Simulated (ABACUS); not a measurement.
**Single-point calculation at one volume of an equation of state of TaN (part 2 of 2)**

Continued. System: TaN (P-6m2, 2 atoms in the cell). Method: Kohn-Sham DFT of a periodic cell, PBE, PseudoDojo NC SR 0.4.1 PBE standard, no spin polarisation (ABACUS 3.10.1); cutoff 1360.57 eV, 10×10×9 k-mesh, fermi-dirac of 0.05 eV. The structure derives from an entry of the Crystallography Open Database. It belongs to a series of runs on one base structure; here: volume scaled by 1.0.

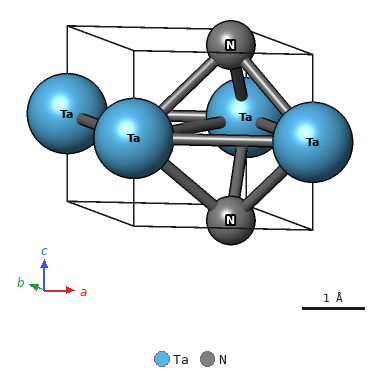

Fig. 1: The structure (ball-and-stick view of the cell of the calculation, seen slightly off an axis).

### Output, continued
```
----------------------------------------------------------

 LCAO ALGORITHM --------------- ION=   1  ELEC=   5--------------------------------

 Density error is 0.000614933821519
----------------------------------------------------------
     Energy           Rydberg                 eV
----------------------------------------------------------
 E_KohnSham     -151.1139202488      -2056.0103625017
 E_Harris       -151.1017989378      -2055.8454436047
 E_Fermi        1.4825160586         20.1706657736
----------------------------------------------------------

 LCAO ALGORITHM --------------- ION=   1  ELEC=   6--------------------------------

 Density error is 6.54877150973e-05
----------------------------------------------------------
     Energy           Rydberg                 eV
----------------------------------------------------------
 E_KohnSham     -151.1139215408      -2056.0103800794
 E_Harris       -151.1130645210      -2055.9987197274
 E_Fermi        1.4830580366         20.1780397628
----------------------------------------------------------

 LCAO ALGORITHM --------------- ION=   1  ELEC=   7--------------------------------

 Density error is 7.83496288425e-06
----------------------------------------------------------
     Energy           Rydberg                 eV
----------------------------------------------------------
 E_KohnSham     -151.1139215571      -2056.0103803018
 E_Harris       -151.1139839755      -2056.0112295480
 E_Fermi        1.4831106189         20.1787551812
----------------------------------------------------------

 LCAO ALGORITHM --------------- ION=   1  ELEC=   8--------------------------------

 Density error is 1.57587399294e-06
----------------------------------------------------------
     Energy           Rydberg                 eV
----------------------------------------------------------
 E_KohnSham     -151.1139215577      -2056.0103803092
 E_Harris       -151.1139088674      -2056.0102076489
 E_Fermi        1.4831053603         20.1786836342
----------------------------------------------------------

 LCAO ALGORITHM --------------- ION=   1  ELEC=   9--------------------------------

 Density error is 1.0233016398e-07
----------------------------------------------------------
     Energy           Rydberg                 eV
----------------------------------------------------------
 E_KohnSham     -151.1139215577      -2056.0103803098
 E_Harris       -151.1139227151      -2056.0103960564
 E_Fermi        1.4831063603         20.1786972396
----------------------------------------------------------

 LCAO ALGORITHM --------------- ION=   1  ELEC=  10--------------------------------

 Density error is 4.2467453541e-09
----------------------------------------------------------
     Energy           Rydberg                 eV
----------------------------------------------------------
 E_KohnSham     -151.1139215576      -2056.0103803088
 E_KS(sigma->0) -151.1139098030      -2056.0102203782
 E_Harris       -151.1139215077      -2056.0103796301
 E_band         -4.0633927517        -55.2852946355
 E_one_elec     -7.7517065337        -105.4673780828
 E_Hartree      15.5155643969        211.1000834841
 E_xc           -35.8393257549       -487.6190427453
 E_Ewald        -123.0384301565      -1674.0237231036
 E_entropy(-TS) -0.0000235094        -0.0003198612
 E_descf        0.0000000000         0.0000000000
 E_exx          0.0000000000         0.0000000000
 E_Fermi        1.4831062866         20.1786962371
----------------------------------------------------------

 charge density convergence is achieved
 final etot is -2056.0103803 eV
 EFERMI = 20.178696237 eV

 STATE ENERGY(eV) AND OCCUPATIONS    NSPIN == 1
 1/70 kpoint (Cartesian) = 0.0000 0.0000 0.0000 (600 pws)
       1       -48.4658     0.00222222
       2       -14.7721     0.00222222
       3       -14.5094     0.00222222
       4       -14.5094     0.00222222
       5        2.35290     0.00222222
       6        15.5368     0.00222222
       7        15.5368     0.00222222
       8        15.8939     0.00222222
       9        17.1897     0.00222222
      10        22.4263    6.67602e-23
      11        23.7123    4.51285e-34
      12        23.7123    4.51285e-34
      13        24.1113    1.54469e-37

 2/70 kpoint (Cartesian) = -0.034037 0.019651 0.0000 (604 pws)
       1       -48.4586      0.0133333
       2       -14.7586      0.0133333
       3       -14.6152      0.0133333
       4       -14.5320      0.0133333
       5        2.55359      0.0133333
       6        14.9510      0.0133333
       7        15.6911      0.0133333
       8        16.1736      0.0133333
       9        16.8902      0.0133333
      10        23.0784    8.67591e-28
      11        23.3418    4.46929e-30
      12        23.7286    1.95368e-33
      13        24.0066    7.52182e-36

 3/70 kpoint (Cartesian) = -0.068074 0.039302 0.0000 (608 pws)
       1       -48.4397      0.0133333
       2       -14.8839      0.0133333
       3       -14.7232      0.0133333
       4       -14.5908      0.0133333
       5        3.08922      0.0133333
       6        13.8299      0.0133333
       7        16.0793      0.0133333
       8        16.2201      0.0133333
       9        16.7533      0.0133333
      10        22.4503    2.47681e-22
      11        23.7444    1.42514e-33
      12        23.8956    6.91750e-35
      13        24.6897    8.77300e-42

 4/70 kpoint (Cartesian) = -0.10211 0.058953 0.0000 (608 pws)
       1       -48.4163      0.0133333
       2       -15.2008      0.0133333
       3       -14.6790      0.0133333
       4       -14.6626      0.0133333
       5        3.77927      0.0133333
       6        12.7830      0.0133333
       7        15.5414      0.0133333
       8        16.5137      0.0133333
       9        17.0734      0.0133333
      10        22.3880    8.61631e-22
      11        23.4409    6.16774e-31
      12        24.3686    5.39048e-39
      13        25.2258    1.93239e-46

 5/70 kpoint (Cartesian) = -0.13615 0.078605 0.0000 (603 pws)
       1       -48.3972      0.0133333
       2       -15.4460      0.0133333
       3       -14.7198      0.0133333
       4       -14.6430      0.0133333
       5        4.37316      0.0133333
       6        12.0706      0.0133333
       7        15.0660      0.0133333
       8        16.8091      0.0133333
       9        16.8287      0.0133333
      10        23.2090    6.36658e-29
      11        23.4257    8.34932e-31
      12        25.0404    7.87928e-45
      13        25.3029    4.13470e-47

 6/70 kpoint (Cartesian) = 0.17018 0.29477 0.0000 (625 pws)
       1       -48.3900     0.00666667
       2       -15.5373     0.00666667
       3       -14.7415     0.00666667
       4       -14.6292     0.00666667
       5        4.61253     0.00666667
       6        11.8183     0.00666667
       7        14.8970     0.00666667
       8        16.6318     0.00666667
       9        16.9066     0.00666667
      10        23.1230    1.77674e-28
      11        24.1684    1.47962e-37
      12        25.2974    2.30882e-47
      13        25.3967    3.16776e-48

[... levels at 64 further k points ...]

 correction force for each atom along direction 1 is 0.174760
 correction force for each atom along direction 2 is -0.0866310
 correction force for each atom along direction 3 is 0.00791372
------------------------------------------------------------------------------------------
 TOTAL-FORCE (eV/Angstrom)
------------------------------------------------------------------------------------------
                       Ta1         0.0000000000         0.0000000000         0.0000000000
                        N1         0.0000000000         0.0000000000         0.0000000000
------------------------------------------------------------------------------------------

----------------------------------------------------------------
 TOTAL-STRESS (KBAR)
----------------------------------------------------------------
        48.6879712844         0.0000000000        -0.0000000000
         0.0000000000        48.6879712851         0.0000000000
         0.0000000000         0.0000000000        63.5680700081
----------------------------------------------------------------
 TOTAL-PRESSURE: 53.648004 KBAR

 --------------------------------------------
 !FINAL_ETOT_IS -2056.0103803088236418 eV
 --------------------------------------------
```

### Standard output
```
ABACUS v3.10.1

               Atomic-orbital Based Ab-initio Computation at UStc

%%%%%%%%%%%%%%%%%%%%%%%%%%%%%%%%%%%%%%%%%%%%%%%%%%%%%%%%%%%%%%%%%%%%%%%%%%%%%%%%%%%%%%%%%%%%%%%%%%%%%%%%%
 Warning: the number of valence electrons in pseudopotential > 5 for Ta: [Xe] 4f14 5d3 6s2
 Pseudopotentials with additional electrons can yield (more) accurate outcomes, but may be less efficient.
 If you're confident that your chosen pseudopotential is appropriate, you can safely ignore this warning.
%%%%%%%%%%%%%%%%%%%%%%%%%%%%%%%%%%%%%%%%%%%%%%%%%%%%%%%%%%%%%%%%%%%%%%%%%%%%%%%%%%%%%%%%%%%%%%%%%%%%%%%%%

 UNIFORM GRID DIM        : 36 * 36 * 36
 UNIFORM GRID DIM(BIG)   : 12 * 12 * 12
 ---------------------------------------------------------
 Self-consistent calculations for electrons
 ---------------------------------------------------------
 SPIN    KPOINTS         PROCESSORS  THREADS     NBASE
 1       70              4           4           39
 ---------------------------------------------------------
 Use Systematically Improvable Atomic bases
 ---------------------------------------------------------
 ELEMENT ORBITALS        NBASE       NATOM       XC
 Ta      3s2p2d1f-7au    26          1
 N       2s2p1d-6au      13          1
 ---------------------------------------------------------
 Initial plane wave basis and FFT box
 ---------------------------------------------------------
 -------------------------------------------
 SELF-CONSISTENT :
 -------------------------------------------
 START CHARGE      : atomic
 ITER       ETOT/eV          EDIFF/eV         DRHO
 GE1     -2.05356108e+03   0.00000000e+00   1.0937e-01
 GE2     -2.05481044e+03  -1.24936185e+00   9.8608e-02
 GE3     -2.05600964e+03  -1.19920463e+00   1.3494e-02
 GE4     -2.05600780e+03   1.84090916e-03   6.0138e-03
 GE5     -2.05601036e+03  -2.56180056e-03   6.1493e-04
 GE6     -2.05601038e+03  -1.75776686e-05   6.5488e-05
 GE7     -2.05601038e+03  -2.22437121e-07   7.8350e-06
 GE8     -2.05601038e+03  -7.36348799e-09   1.5759e-06
 GE9     -2.05601038e+03  -5.93966892e-10   1.0233e-07
 GE10    -2.05601038e+03   9.33487029e-10   4.2467e-09
----------------------------------------------------------------
 TOTAL-STRESS (KBAR)
----------------------------------------------------------------
        48.6879712844         0.0000000000        -0.0000000000
         0.0000000000        48.6879712851         0.0000000000
         0.0000000000         0.0000000000        63.5680700081
----------------------------------------------------------------
 TOTAL-PRESSURE: 53.648004 KBAR
```

### File mulliken.txt
```
 0
CALCULATE THE MULLIkEN ANALYSIS FOR EACH ATOM
 Total charge:	18
Decomposed Mulliken populations
0                             Zeta of Ta              Spin 1
s                                      0              1.9975
s                                      1              0.5975
s                                      2             -0.0295
SUM OVER M+Zeta                                       2.5655

pz                                     0              1.9943
px                                     0              2.0037
py                                     0              1.9994
SUM OVER M                                            5.9973
pz                                     1              0.1079
px                                     1              0.2085
py                                     1              0.1102
SUM OVER M                                            0.4267
SUM OVER M+Zeta                                       6.4240

dz^2                                   0              0.7905
dxz                                    0              0.4878
dyz                                    0              0.4368
dx^2-y^2                               0              0.5366
dxy                                    0              0.8611
SUM OVER M                                            3.1128
dz^2                                   1             -0.0382
dxz                                    1             -0.0479
dyz                                    1             -0.0338
dx^2-y^2                               1             -0.0207
dxy                                    1             -0.0481
SUM OVER M                                           -0.1888
SUM OVER M+Zeta                                       2.9240

fz^3                                   0              0.0350
fxz^2                                  0              0.0436
fyz^2                                  0              0.0481
fzx^2-zy^2                             0              0.0431
fxyz                                   0              0.0613
fx^3-3*xy^2                            0              0.0275
f3yx^2-y^3                             0              0.0399
SUM OVER M                                            0.2984
SUM OVER M+Zeta                                       0.2984

SUM OVER M+Zeta+L                                    12.2120

Total Charge on atom:                 Ta             12.2120


1                              Zeta of N              Spin 1
s                                      0              1.7460
s                                      1              0.0042
SUM OVER M+Zeta                                       1.7502

pz                                     0              1.2926
px                                     0              1.3084
py                                     0              1.3245
SUM OVER M                                            3.9255
pz                                     1             -0.0062
px                                     1             -0.0004
py                                     1              0.0006
SUM OVER M                                           -0.0060
SUM OVER M+Zeta                                       3.9194

dz^2                                   0              0.0231
dxz                                    0              0.0300
dyz                                    0              0.0192
dx^2-y^2                               0              0.0168
dxy                                    0              0.0293
SUM OVER M                                            0.1184
SUM OVER M+Zeta                                       0.1184

SUM OVER M+Zeta+L                                     5.7880

Total Charge on atom:                  N              5.7880
```

The run was set up as follows.

### Input file
```
INPUT_PARAMETERS
suffix              TaN
calculation         scf
basis_type          lcao
pseudo_dir          ./
orbital_dir         ./
symmetry            1
dft_functional      pbe
ecutwfc             100
pseudo_rcut         10
nspin               1
nbands              13
ks_solver           genelpa
smearing_method     fd
smearing_sigma      0.00367493
scf_thr             1e-07
scf_nmax            100
mixing_type         broyden
mixing_beta         0.7
cal_force           1
cal_stress          1
out_mul             1
```

### File STRU
```
ATOMIC_SPECIES
Ta 180.9479 Ta.upf
N 14.0070 N.upf

NUMERICAL_ORBITAL
Ta_confined-atom_7au_3s2p2d1f.orb
N_confined-atom_6au_2s2p1d.orb

LATTICE_CONSTANT
1.8897261246

LATTICE_VECTORS
2.9380000000 0.0000000000 0.0000000000
-1.4690000000 2.5443826363 0.0000000000
0.0000000000 0.0000000000 2.8830000000

ATOMIC_POSITIONS
Direct

Ta
0.0
1
0.0000000000 0.0000000000 0.5000000000 1 1 1

N
0.0
1
0.6666666667 0.3333333333 0.0000000000 1 1 1
```

### File KPT
```
K_POINTS
0
Gamma
10 10 9 0 0 0
```

Launched with:
```bash
OMP_NUM_THREADS=1 mpirun -np 4 abacus > log
```

### Summary

- outcome: converged
- space group (tolerance 0.01 Å): P-6m2 (187)
- electrons treated: 18
- free energy: −2056.0104 eV
- Fermi energy: 20.179 eV
- gap on the k-point mesh: none (metallic)
- pressure: 5.36 GPa
- largest force (length of the vector): under 0.001 eV/Å
- hardware: 4 threads of Intel Xeon @ 2.80GHz (Skylake/Cascade Lake), 24 GiB of memory available, shared host

### Remarks

Points of doubt noted for this run: home made orbitals. Spin–orbit coupling is left out, which matters for Ta. The cell is under a pressure of 5.4 GPa at this level, so it is not at its volume of zero pressure.
